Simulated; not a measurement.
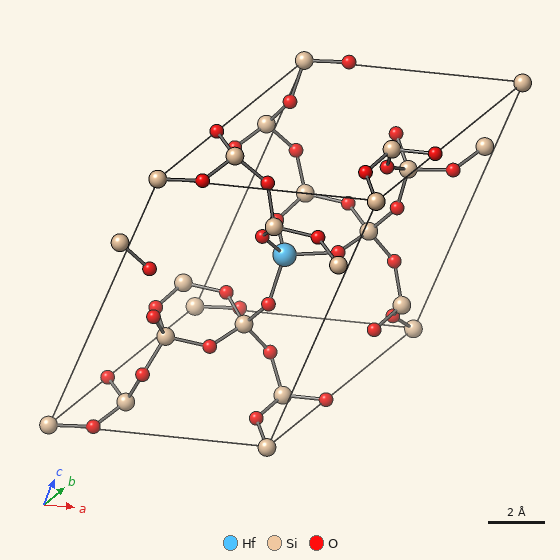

Ball-and-stick representation of a periodic structure, projected from a general direction. One supercell is framed, with atoms on its boundary repeated. The host is SiO2, in a cell of 36 sites, and the cell is neutral.

**What imperfection does the supercell contain?**

Hafnium on a silicon site (a substitutional impurity). It is bonded to four O in a distorted tetrahedral arrangement at about 1.9 Å.

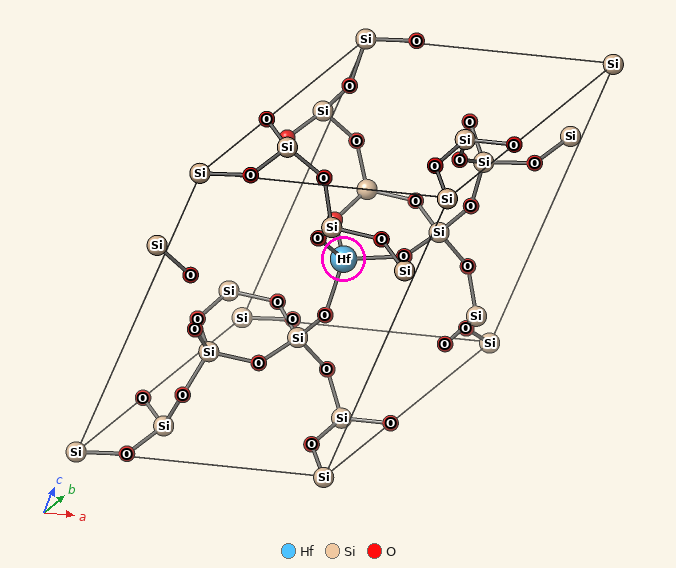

The same cell with a ring at the defect's site.

The atoms were relaxed in the host's cell with DFT PBE, scalar-relativistic, plane waves, PAW.

Timing: the PBE relaxation behind this (36 atoms in its input) needed 81 s of wall time on 4 threads of Arm Neoverse V1, with a peak memory of 2.1 GiB. The machine was shared, and the program was a development build.
